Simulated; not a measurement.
# Energy of AlNi2 along a shift of atoms along one path

System: AlNi2 (P3m1, 6 atoms in the cell).
Method: DFT PBEsol, scalar-relativistic, plane waves, PAW, no spin polarisation.

The 8 runs differ only in the geometry, by a shift of atoms along one path in a fixed cell. The shift s is measured from run 5: Al2 moves along the Cartesian direction (0.00, 0.00, 1.00), and Al1, Ni3, Ni4 and Ni6 with it in fixed proportion. The structure derives from a Materials Project entry.

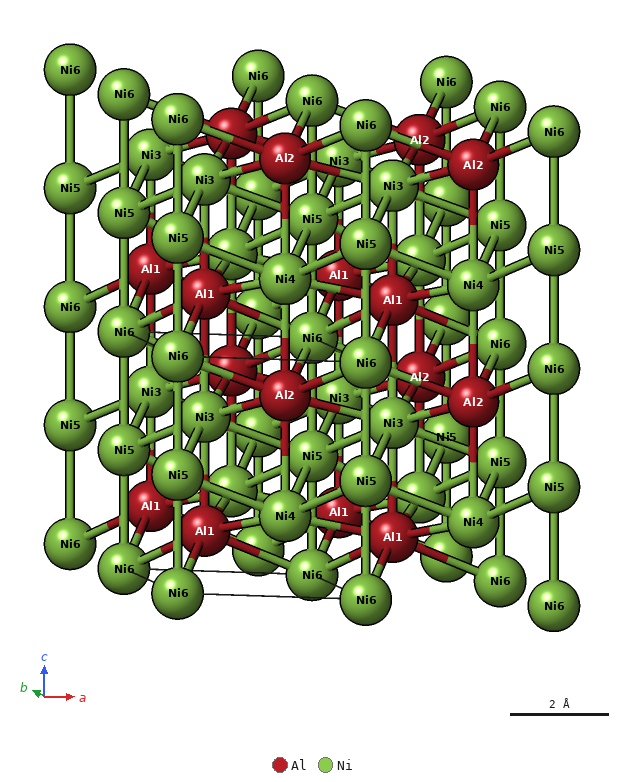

Figure 1. The structure of run 5 (ball-and-stick view of the cell of the calculation, repeated 2 × 2 × 2, seen slightly off an axis; atoms are numbered from 1 in the order of the input). An atom can appear more than once, as a periodic image.

## Input of run 5
```yaml
crystal:
  lattice:
    - [3.9748989536, 0.0, 0.0]
    - [-1.9874494768, 3.4423634713, 0.0]
    - [0.0, 0.0, 4.9060444288]
  atoms:
    - { symbol: Al, position: [0.3333333333, 0.6666666667, 0.2017512216] }
    - { symbol: Al, position: [0.6666666667, 0.3333333333, 0.816593496] }
    - { symbol: Ni, position: [0.3333333333, 0.6666666667, 0.6838285079] }
    - { symbol: Ni, position: [0.6666666667, 0.3333333333, 0.3087539751] }
    - { symbol: Ni, position: [0.0, 0.0, 0.499937094] }
    - { symbol: Ni, position: [0.0, 0.0, -0.0009527007] }
basis:
  ecutwfc: 420
kpoints:
  mp_grid: { grid: [12, 12, 10] }
hamiltonian:
  xc: pbesol
scf:
  occupations: { method: gaussian, width: 0.15 }
output:
  forces: true
  stress: true
  eigenvalues: true
```

Command:
```bash
dft run input.yaml --threads 2 --pin off --max-ram 5120MiB --backend cpu --events-out ev --progress --plain --runs-dir out
```

Run 7 differs from it as follows:
```diff
-    - { symbol: Al, position: [0.3333333333, 0.6666666667, 0.2017512216] }
-    - { symbol: Al, position: [0.6666666667, 0.3333333333, 0.816593496] }
-    - { symbol: Ni, position: [0.3333333333, 0.6666666667, 0.6838285079] }
-    - { symbol: Ni, position: [0.6666666667, 0.3333333333, 0.3087539751] }
-    - { symbol: Ni, position: [0.0, 0.0, 0.499937094] }
-    - { symbol: Ni, position: [0.0, 0.0, -0.0009527007] }
+    - { symbol: Al, position: [0.3333333333, 0.6666666667, 0.2109235805] }
+    - { symbol: Al, position: [0.6666666667, 0.3333333333, 0.8257658549] }
+    - { symbol: Ni, position: [0.3333333333, 0.6666666667, 0.6801197493] }
+    - { symbol: Ni, position: [0.6666666667, 0.3333333333, 0.3050452165] }
+    - { symbol: Ni, position: [0.0, 0.0, 0.499874188] }
+    - { symbol: Ni, position: [0.0, 0.0, -0.0019054014] }
```

## Results, with one run withheld

```tsv
run	shift s of Al2 (Å)	free energy per atom, from the lowest run given (meV)	pressure (GPa)	force along the path (eV/Å)
1	−0.1650	31.96	1.43	3.358
2	−0.1050	7.41	0.38	1.594
3	−0.0300	0.00	0.05	−0.392
4	−0.0150	1.47	0.12	−0.787
5	0.0000	3.94	0.22	−1.187
6	0.0300	11.92	0.57	−2.013
7	0.0450	?	?	?
8	0.0600	24.15	1.10	−2.892
```

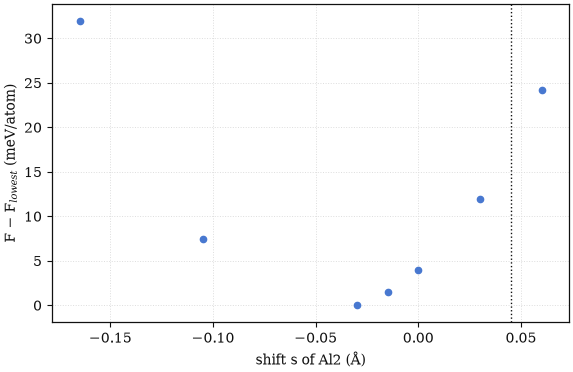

Figure 2. Free energy per atom of the runs given; the dotted line marks run 7.

Estimate the energy of run 7 from the others.

A cubic polynomial in the coordinate, fitted to the 7 runs given, misses them by at most 0.12 meV per atom. With x = s + 0.0321, it reads F = −0.22627 + 58.797 x + 2243 x² − 156.56 x³ (meV per atom). At run 7 it gives 17.57 meV per atom, and the run itself gives 17.49. The slope of the fit gives a force −dF/ds of −2.411 eV/Å along the path (summed over the atoms that move), and the printed forces give −2.444 eV/Å. The fit has its minimum at s = −0.0452 Å.

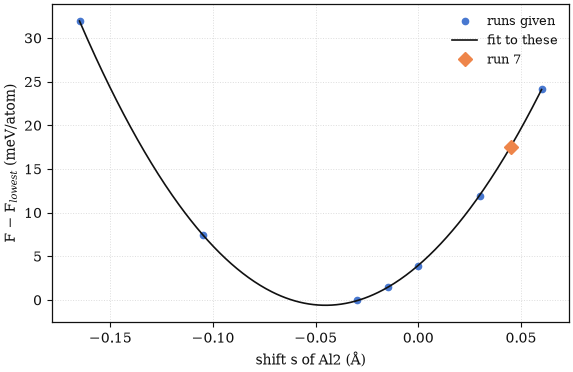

Figure 3. The fit and the withheld run.

## Output, shortened to warnings, some set-up lines, iterations and results (run 7)
```
Basis set: ecut = 420 eV, 1337 PW (Γ), exchange–correlation on 54×54×72 points (8 copies of the dense FFT grid, shifted against one another)
Symmetry: 6 space group operations
k-points: 162 of 1440 (time reversal used)
Initial density: superposition of atomic densities (neutral atoms: chi_scale 0, normalization atom), corrected by the library's trained network
[...]
SCF iter   1: F=—  HF=-24271.973381 eV  |F-HF|=—  |Δ(HF+E_count)|=         —  Δρ=2.44e-2  dr2=2.47e-1  ethr=1.77e-3  ⟨swp⟩=6.3  Hψ=28911  notcnv=0  defer=14
SCF iter   2: F=—  HF=-24271.941410 eV  |F-HF|=—  |Δ(HF+E_count)|=   3.20e-2  Δρ=6.24e-3  dr2=2.12e-2  ethr=3.16e-4  ⟨swp⟩=2.9  Hψ=15350  notcnv=0  defer=293
SCF iter   3: F=—  HF=-24271.939063 eV  |F-HF|=—  |Δ(HF+E_count)|=   2.35e-3  Δρ=1.76e-3  dr2=2.24e-3  ethr=2.72e-5  ⟨swp⟩=1.0  Hψ=7286  notcnv=0  defer=293
SCF iter   4: F=—  HF=-24271.938735 eV  |F-HF|=—  |Δ(HF+E_count)|=   3.28e-4  Δρ=3.53e-4  dr2=5.23e-5  ethr=2.87e-6  ⟨swp⟩=2.2  Hψ=10244  notcnv=0  defer=293
SCF iter   5: F=—  HF=-24271.938682 eV  |F-HF|=—  |Δ(HF+E_count)|=   5.28e-5  Δρ=1.26e-4  dr2=6.21e-6  ethr=6.70e-8  ⟨swp⟩=2.1  Hψ=11344  notcnv=0  defer=293
SCF iter   6: F=—  HF=-24271.938680 eV  |F-HF|=—  |Δ(HF+E_count)|=   1.46e-6  Δρ=5.93e-5  dr2=2.52e-6  ethr=7.97e-9  ⟨swp⟩=2.0  Hψ=11742  notcnv=0  defer=293
SCF iter   7: F=—  HF=-24271.938680 eV  |F-HF|=—  |Δ(HF+E_count)|=   1.77e-7  Δρ=1.84e-5  dr2=2.23e-7  ethr=3.23e-9  ⟨swp⟩=1.0  Hψ=7285  notcnv=0  defer=293
SCF iter   8: F=-24271.938680 eV  HF=-24271.938680 eV  |F-HF|=4.85e-9  |Δ(HF+E_count)|=   3.26e-8  Δρ=2.62e-6  dr2=5.18e-9  ethr=1.28e-10  ⟨swp⟩=8.4  Hψ=32206  notcnv=0
SCF 1 converged in 8 iterations: F = -24271.938680 eV  dr2 = 5.18e-9
SCF converged after 8 iterations
Free energy (F): -24271.938680 eV
Harris-Foulkes:  -24271.938680 eV  (|F-HF|=4.85e-9)
Internal energy: -24271.903598 eV  (E = F + TS)
E sigma→0 (E₀):  -24271.921139 eV
Entropy (-TS):   -0.035082 eV (-5.847 meV/atom)
Fermi energy:    15.603776 eV
--- Per-component energies (eV) ---
  E_band       = -1248.418495
  E_kinetic    = 1194.120054
  E_local      = -16572.013187  (includes V_loc(G=0)·N_el)
  E_nonlocal   = 2573.959232
  E_hartree    = 7088.060964
  E_xc         = -421.807205
  E_vxc        = -502.254359  (∫ρ·V_xc dr)
  E_paw        = -7298.589753  (= ΣΔE_a)
  E_vpaw       = -2118.348051  (= ΣTr[D̂ρ^β])
  E_aug_tail   = 0.002066  (compensation charges beyond the density's cutoff)
  E_ewald      = -10836.463203
  E_core_change = 0.827433  (= ΣΔE_core)
  E_smearing   = -0.035082  (= −TS)
  E_closure    = 0.000000  (closes the sum)
  Σ components = -24271.938680   (vs F -24271.938680, Δ=0.00e0)
--- Forces (eV/Å), atoms counted from 1 ---
  atom   1  Al    -0.00000000    -0.00000000    -0.89359731
  atom   2  Al    -0.00000000     0.00000000    -0.89134310
  atom   3  Ni     0.00000000     0.00000000     0.81678060
  atom   4  Ni     0.00000000    -0.00000000     0.76404769
  atom   5  Ni     0.00000000    -0.00000000     0.01232006
  atom   6  Ni     0.00000000    -0.00000000     0.19179851
  max |Σ_I F_I| component: 6.46e-6 eV/Å
--- Stress (GPa, compression-positive) ---
        0.230990      -0.000000       0.000000
       -0.000000       0.230990      -0.000000
        0.000000       0.000000       1.981270
  P = ⅓ Tr σ = 0.8144 GPa (8.144 kbar)
```

Notes: The run has no spin polarisation, so a magnetic state may lie lower.

Cost: 8 timed runs behind this (PBEsol single point; inputs of 6 atoms) took 35 to 45 s of wall time each (median 42 s), on 2 threads of Intel Xeon at 2.5 GHz (Skylake/Cascade Lake). The hosts were shared, and the program was a development build.
